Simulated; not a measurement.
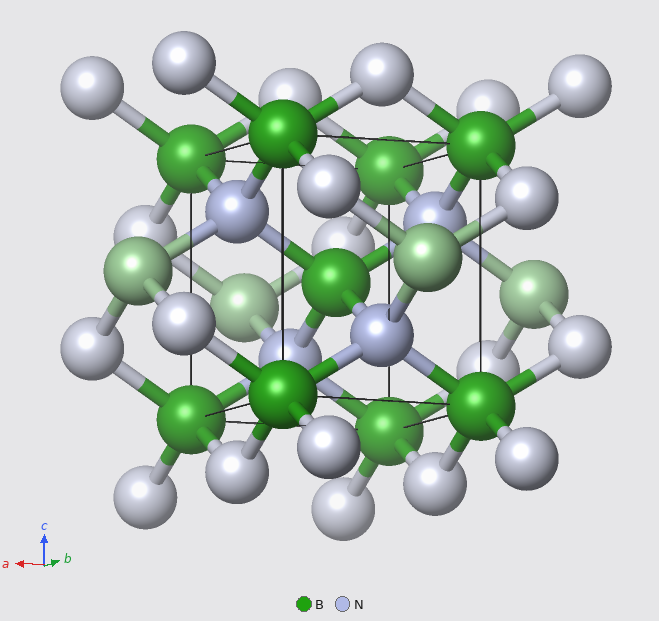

An orthographic ball-and-stick view of the structure, from a general direction. Lines trace the edges of the conventional unit cell. Bonded atoms from the next cells complete the picture, in fainter colours.

BN, space group I-4m2 (No. 119), a = 2.77 Å, b = 2.77 Å, c = 3.34 Å, α = 90.00°, β = 90.00°, γ = 90.00°.

Electronic-structure method: DFT r2SCAN, scalar-relativistic, plane waves, PAW. Parameters: 500 eV cutoff, k-points about 0.25 Å⁻¹ apart, Gaussian smearing of 0.05 eV, no spin polarisation.

Is it conducting or gapped at this level?

A semiconductor at this level, with a gap of 2.69 eV on the k-mesh (the true edges may lie between mesh points, so the gap can be somewhat smaller).

How far is the cell from zero pressure?

The computed pressure is -28.5 GPa (stretched: it would shrink). The stress isn't hydrostatic: its largest component is 53.8 GPa in size.

The structure was taken from a structure listed in the Materials Project. The cell was then strained or its atoms displaced on purpose. An electronic-structure calculation with the program was run on it.

At this level of theory the cell isn't at rest (stretched, at -28 GPa), so its distances can differ from those at equilibrium, the more so the softer the solid.

Run time: the r2SCAN single point behind this (2 atoms in its input) took 3.6 s on one thread (processor not recorded). The program was a development build.
